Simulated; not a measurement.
# What a change does: single-point calculation on Ta

System: Ta (P6₃/mmc, 2 atoms in the cell).
Method of the first run: DFT PBEsol, scalar-relativistic, plane waves, PAW, no spin polarisation.

The structure derives from a Materials Project entry. Text and figures count atoms from 1; the logs count them from 0 in places.

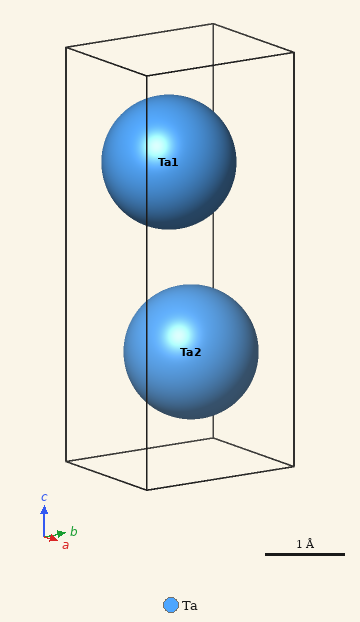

Fig. 1: The input geometry (spheres-only view of the cell of the calculation, seen slightly off an axis; atoms are numbered from 1 in the order of the input).

The input, the first run:
```yaml
crystal:
  lattice:
    - [2.9434135942, 0.0, 0.0]
    - [-1.4717067971, 2.5490709464, 0.0]
    - [0.0, 0.0, 5.3204356162]
  atoms:
    - { symbol: Ta, position: [0.66666667, 0.33333333, 0.75] }
    - { symbol: Ta, position: [0.33333333, 0.66666667, 0.25] }
basis:
  ecutwfc: 420
kpoints:
  mp_grid: { grid: [18, 18, 8] }
hamiltonian:
  xc: pbesol
scf:
  occupations: { method: gaussian, width: 0.1 }
output:
  forces: true
  stress: true
  eigenvalues: true
```

Command:
```bash
dft run input.yaml --threads 1 --pin off --max-ram 1331MiB --backend cpu --events-out ev --progress --plain --runs-dir out
```

Hardware: 1 thread of an x86-64 CPU, shared host.

Output, shortened to warnings, some set-up lines, iterations and results (the first run):
```
Basis set: ecut = 420 eV, 761 PW (Γ), exchange–correlation on 40×40×72 points (8 copies of the dense FFT grid, shifted against one another)
Symmetry: 24 space group operations
k-points: 185 of 2592
Initial density: superposition of atomic densities (neutral atoms: chi_scale 0, normalization atom), corrected by the library's trained network
[...]
SCF iter   1: F=—  HF=-19612.212264 eV  |F-HF|=—  |Δ(HF+E_count)|=         —  Δρ=5.63e-3  dr2=9.60e-3  ethr=1.77e-3  ⟨swp⟩=5.1  Hψ=14207  notcnv=0
SCF iter   2: F=—  HF=-19612.210806 eV  |F-HF|=—  |Δ(HF+E_count)|=   1.46e-3  Δρ=3.49e-3  dr2=4.23e-3  ethr=3.69e-5  ⟨swp⟩=1.4  Hψ=4852  notcnv=0
SCF iter   3: F=—  HF=-19612.209635 eV  |F-HF|=—  |Δ(HF+E_count)|=   1.17e-3  Δρ=4.41e-4  dr2=3.44e-5  ethr=1.63e-5  ⟨swp⟩=2.0  Hψ=3939  notcnv=0
SCF iter   4: F=—  HF=-19612.209643 eV  |F-HF|=—  |Δ(HF+E_count)|=   7.32e-6  Δρ=1.07e-4  dr2=2.58e-6  ethr=1.32e-7  ⟨swp⟩=2.5  Hψ=5091  notcnv=0
SCF iter   5: F=-19612.209642 eV  HF=-19612.209642 eV  |F-HF|=2.04e-8  |Δ(HF+E_count)|=   2.03e-7  Δρ=1.88e-5  dr2=6.00e-8  ethr=9.91e-9  ⟨swp⟩=2.0  Hψ=3699  notcnv=0
SCF iter   6: F=-19612.209642 eV  HF=-19612.209642 eV  |F-HF|=1.25e-9  |Δ(HF+E_count)|=   1.31e-8  Δρ=3.82e-6  dr2=2.81e-9  ethr=2.31e-10  ⟨swp⟩=2.4  Hψ=11261  notcnv=0
SCF 1 converged in 6 iterations: F = -19612.209642 eV  dr2 = 2.81e-9
SCF converged after 6 iterations
Free energy (F): -19612.209642 eV
Harris-Foulkes:  -19612.209642 eV  (|F-HF|=1.25e-9)
Internal energy: -19612.195626 eV  (E = F + TS)
E sigma→0 (E₀):  -19612.202634 eV
Entropy (-TS):   -0.014016 eV (-7.008 meV/atom)
Fermi energy:    16.789609 eV
--- Per-component energies (eV) ---
  E_band       = -265.602413
  E_kinetic    = 725.719856
  E_local      = -1227.370558  (includes V_loc(G=0)·N_el)
  E_nonlocal   = 33.390490
  E_hartree    = 417.717970
  E_xc         = -431.189714
  E_vxc        = -403.998698  (∫ρ·V_xc dr)
  E_paw        = -16543.925503  (= ΣΔE_a)
  E_vpaw       = -228.778810  (= ΣTr[D̂ρ^β])
  E_aug_tail   = 0.000254  (compensation charges beyond the density's cutoff)
  E_ewald      = -2586.965715
  E_core_change = 0.427293  (= ΣΔE_core)
  E_smearing   = -0.014016  (= −TS)
  E_closure    = 0.000000  (closes the sum)
  Σ components = -19612.209642   (vs F -19612.209642, Δ=0.00e0)
--- Forces (eV/Å), atoms counted from 1 ---
  atom   1  Ta     0.00000000     0.00000000     0.00000000
  atom   2  Ta     0.00000000    -0.00000000     0.00000000
  max |Σ_I F_I| component: 1.73e-18 eV/Å
--- Stress (GPa, compression-positive) ---
      -15.575090       0.000000      -0.000000
       -0.000000     -15.575090      -0.000000
       -0.000000      -0.000000     -16.980174
  P = ⅓ Tr σ = -16.0435 GPa (-160.435 kbar)
```

For the second run the input was changed thus:
```diff
-    - [2.9434135942, 0.0, 0.0]
-    - [-1.4717067971, 2.5490709464, 0.0]
-    - [0.0, 0.0, 5.3204356162]
+    - [2.8889736104, 0.0, 0.0]
+    - [-1.4444868052, 2.5019245374, 0.0]
+    - [0.0, 0.0, 5.1459705432]
-  xc: pbesol
+  xc: pbe
```

Predict how the results change.

The total energies belong to different methods, so their difference says nothing on which is more stable or more accurate. The pressure goes from −16.04 to 1.49 GPa. The volume per atom goes from 19.96 to 18.60 Å³. The functional changes from PBEsol to PBE. The number of SCF iterations is the same. The plane waves at Γ go from 761 to 713.

Output, shortened to warnings, some set-up lines, iterations and results (the second run):
```
Basis set: ecut = 420 eV, 713 PW (Γ), exchange–correlation on 40×40×72 points (8 copies of the dense FFT grid, shifted against one another)
Symmetry: 24 space group operations
k-points: 185 of 2592
Initial density: superposition of atomic densities (neutral atoms: chi_scale 0, normalization atom), corrected by the library's trained network
[...]
SCF iter   1: F=—  HF=-19863.948902 eV  |F-HF|=—  |Δ(HF+E_count)|=         —  Δρ=5.85e-3  dr2=9.12e-3  ethr=1.77e-3  ⟨swp⟩=5.2  Hψ=14085  notcnv=0
SCF iter   2: F=—  HF=-19863.947758 eV  |F-HF|=—  |Δ(HF+E_count)|=   1.14e-3  Δρ=3.62e-3  dr2=4.03e-3  ethr=3.51e-5  ⟨swp⟩=1.5  Hψ=4899  notcnv=0
SCF iter   3: F=—  HF=-19863.946808 eV  |F-HF|=—  |Δ(HF+E_count)|=   9.50e-4  Δρ=4.68e-4  dr2=3.84e-5  ethr=1.55e-5  ⟨swp⟩=2.0  Hψ=4031  notcnv=0
SCF iter   4: F=—  HF=-19863.946821 eV  |F-HF|=—  |Δ(HF+E_count)|=   1.35e-5  Δρ=1.23e-4  dr2=3.04e-6  ethr=1.48e-7  ⟨swp⟩=2.7  Hψ=5938  notcnv=0
SCF iter   5: F=-19863.946822 eV  HF=-19863.946822 eV  |F-HF|=7.72e-9  |Δ(HF+E_count)|=   2.06e-7  Δρ=2.05e-5  dr2=6.66e-8  ethr=1.17e-8  ⟨swp⟩=1.0  Hψ=3143  notcnv=0
SCF iter   6: F=-19863.946822 eV  HF=-19863.946822 eV  |F-HF|=9.82e-10  |Δ(HF+E_count)|=   1.66e-8  Δρ=4.40e-6  dr2=3.36e-9  ethr=2.56e-10  ⟨swp⟩=2.8  Hψ=10735  notcnv=0
SCF 1 converged in 6 iterations: F = -19863.946822 eV  dr2 = 3.36e-9
SCF converged after 6 iterations
Free energy (F): -19863.946822 eV
Harris-Foulkes:  -19863.946822 eV  (|F-HF|=9.82e-10)
Internal energy: -19863.934106 eV  (E = F + TS)
E sigma→0 (E₀):  -19863.940464 eV
Entropy (-TS):   -0.012715 eV (-6.358 meV/atom)
Fermi energy:    18.394264 eV
--- Per-component energies (eV) ---
  E_band       = -223.451473
  E_kinetic    = 730.970711
  E_local      = -1139.241542  (includes V_loc(G=0)·N_el)
  E_nonlocal   = 29.415150
  E_hartree    = 394.184963
  E_xc         = -436.421668
  E_vxc        = -407.431544  (∫ρ·V_xc dr)
  E_paw        = -16793.015115  (= ΣΔE_a)
  E_vpaw       = -225.533261  (= ΣTr[D̂ρ^β])
  E_aug_tail   = 0.000298  (compensation charges beyond the density's cutoff)
  E_ewald      = -2649.826903
  E_smearing   = -0.012715  (= −TS)
  E_closure    = 0.000000  (closes the sum)
  Σ components = -19863.946822   (vs F -19863.946822, Δ=0.00e0)
--- Forces (eV/Å), atoms counted from 1 ---
  atom   1  Ta     0.00000000     0.00000000     0.00000000
  atom   2  Ta    -0.00000000    -0.00000000     0.00000000
  max |Σ_I F_I| component: 9.25e-18 eV/Å
--- Stress (GPa, compression-positive) ---
        1.886351       0.000000       0.000000
        0.000000       1.886351       0.000000
        0.000000       0.000000       0.706717
  P = ⅓ Tr σ = 1.4931 GPa (14.931 kbar)
```

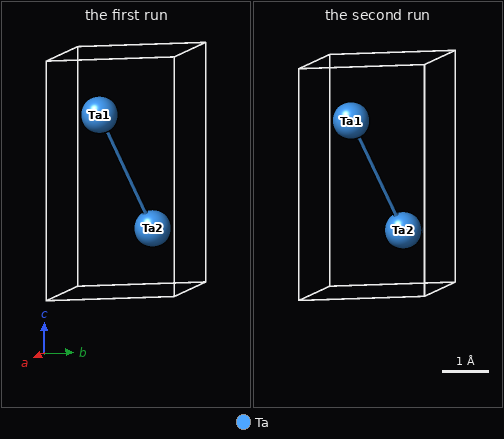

Fig. 2: The two input geometries at one scale (ball-and-stick view of the cell of the calculation, seen slightly off an axis). No atom moves by more than 0.005 Å relative to the cell. The volume changes by −6.8 %, with a = b 2.943 → 2.889 Å (−1.8 %), c 5.320 → 5.146 Å (−3.3 %). Among the contacts that change: Ta1–Ta2 3.157 → 3.066 Å, Ta1–Ta1 2.943 → 2.889 Å.

The two runs side by side:

| quantity | the first run | the second run |
| --- | --- | --- |
| outcome | converged | converged |
| free energy per atom (eV) | −9806.1048 | −9931.9734 |
| energy per atom, smearing taken to zero (eV) | −9806.1013 | −9931.9702 |
| gap on the mesh (eV) | 0.00 | 0.00 |
| pressure (GPa) | −16.04 | 1.49 |
| volume per atom (Å³) | 19.96 | 18.60 |
| largest force (eV/Å) | 0.000 | 0.000 |
| SCF iterations | 6 | 6 |
| irreducible k-points | 185 | 185 |
| plane waves at Γ | 761 | 713 |
| wall time (shared host) | 11 s | 11 s |

For both runs: Spin–orbit coupling is left out, which matters for Ta. For the first run: The cell is under a tension of 16.0 GPa at this level, so it is not at its volume of zero pressure.
